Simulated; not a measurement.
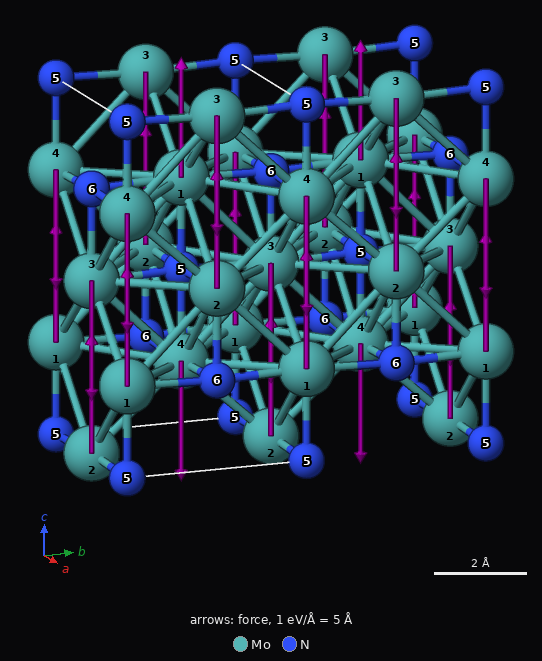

Starting geometry of solid Mo2N (set up in I4_1/amd) with the computed forces as purple arrows. The picture is a ball-and-stick view of the conventional cell (2 times the calculation's cell), repeated 1 × 2 × 1 with one cell outlined, seen slightly off an axis. Lengths and directions refer to the drawn axes.

Computed with DFT r2SCAN, scalar-relativistic, plane waves, PAW. (plane-wave cutoff 500 eV; k-point mesh 12 × 12 × 12; occupations gaussian; smearing width 0.1 eV; no spin polarisation; cell and atoms relaxed; force threshold 0.005 eV/Å; at most 80 steps)

Q: What follows when this structure is relaxed?

A: It isn't relaxed: the largest force vector, on Mo atoms, is 0.54 eV/Å. The atoms end up moving mostly along the starting forces (cosine between the two patterns 1.00). After 4 accepted moves (6 points after the start) the energy has fallen by 76.7 meV per cell of the calculation. The largest force component goes from 0.54 to under 0.0001 eV/Å. The pressure goes from 7.67 to 0.00 GPa. The line search rejected the trial step at point 2 of the run, counted from 0. The SCF was repeated once at an unchanged geometry on a basis and grid sized afresh for the cell, which shifted the energy by 0.8 meV per cell of the calculation at most. The largest moves relative to the cell, 0.043 Å, are those of Mo1, Mo2, Mo3 and Mo4. Mo1 goes along +c. N stays in place. The volume changes by +1.7 %, with a = b 4.200 → 4.254 Å (+1.3 %), c 8.000 → 7.929 Å (−0.9 %). Near-neighbour distances that change, for instance: Mo1–Mo3 2.990 → 3.057 Å, Mo1–Mo3 (another image) 2.813 → 2.767 Å, Mo1–Mo4 2.973 → 3.016 Å, Mo1–N6 2.101 → 2.130 Å. Among the angles between lasting bonds that change: Mo2–N5–Mo2 176.5° → 174.3°. The space group stays I4_1/amd (No. 141). The run took 4.5 min on 1 thread of Intel(R) Xeon(R) Platinum 8488C (Sapphire Rapids), with other jobs on the host, peak memory 1 GiB.
